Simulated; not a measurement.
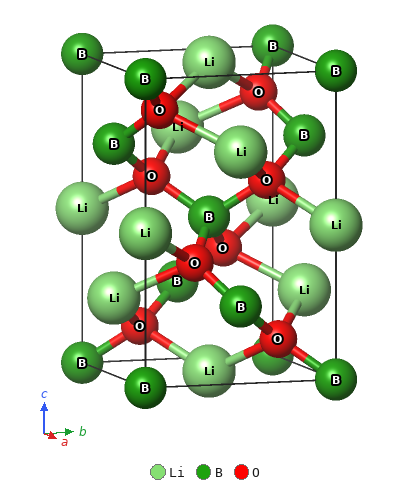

Drawn in the ball-and-stick manner and seen slightly off an axis. The edges of the conventional unit cell are marked. Cell: a = 4.17 Å, b = 4.17 Å, c = 6.46 Å, α = 90.00°, β = 90.00°, γ = 90.00°.

Origin: a structure as deposited in the Crystallography Open Database, scaled to 97.9 % of the listed volume; unrelaxed. The program was used for an electronic-structure calculation on it.

### What is this?

The material is LiBO₂. The structure has I-42d (No. 122) symmetry and a body-centred tetragonal lattice. Prototype: chalcopyrite. Atoms per cell: 16 (4 Li, 4 B, 8 O). About every Li there are four O at about 1.9 Å. The neighbours of B are four O in a tetrahedral arrangement at about 1.5 Å. The neighbours of O are two Li and two B (about 1.9 Å to Li, 1.5 Å to B). The bonds build a three-dimensional framework.

Computational set-up: DFT, PAW plane waves, r2SCAN, a kinetic-energy cutoff of 500 eV, k-points about 0.24 Å⁻¹ apart, Fermi-Dirac smearing of 0.1 eV, no spin polarisation.

### Is it conducting or gapped at this level?

An insulator at this level, with a gap of 8.19 eV on the k-mesh.

### What net charge does each kind of atom have (Bader)?

Li +0.89 e; B +2.44 e; O -1.67 e.

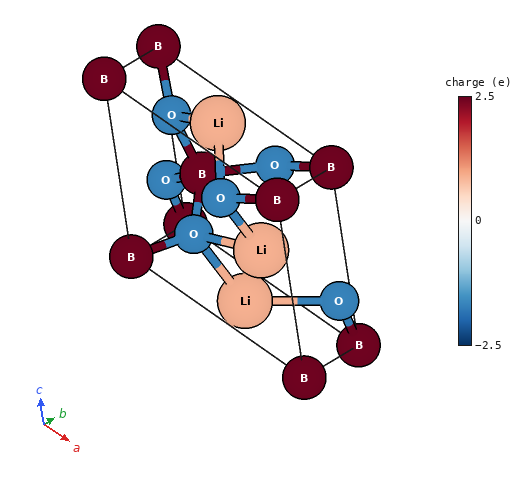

The atoms coloured by those charges. The run's cell of 8 atoms is drawn in a reduced setting, so axes and origin can differ from the first picture.

### Is this an equilibrium geometry for the method given?

No. The largest force is 0.26 eV/Å, on O. The pressure is 4.3 GPa, so the cell would expand.

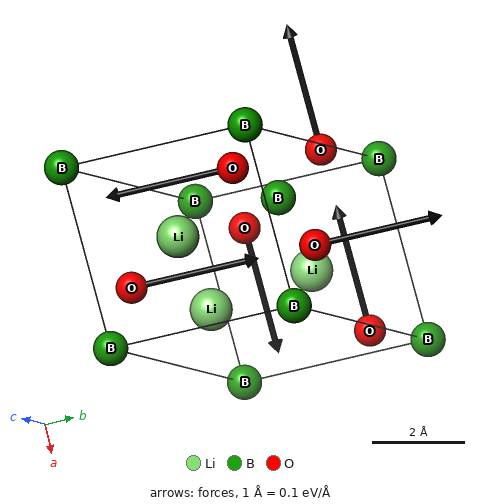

The forces as arrows. The run's cell of 8 atoms is drawn in a reduced setting, so axes and origin can differ from the first picture.

Cost: the run behind this (8 atoms in its input) needed 1.7 min of wall time on one thread (processor not recorded). The program was a development build.
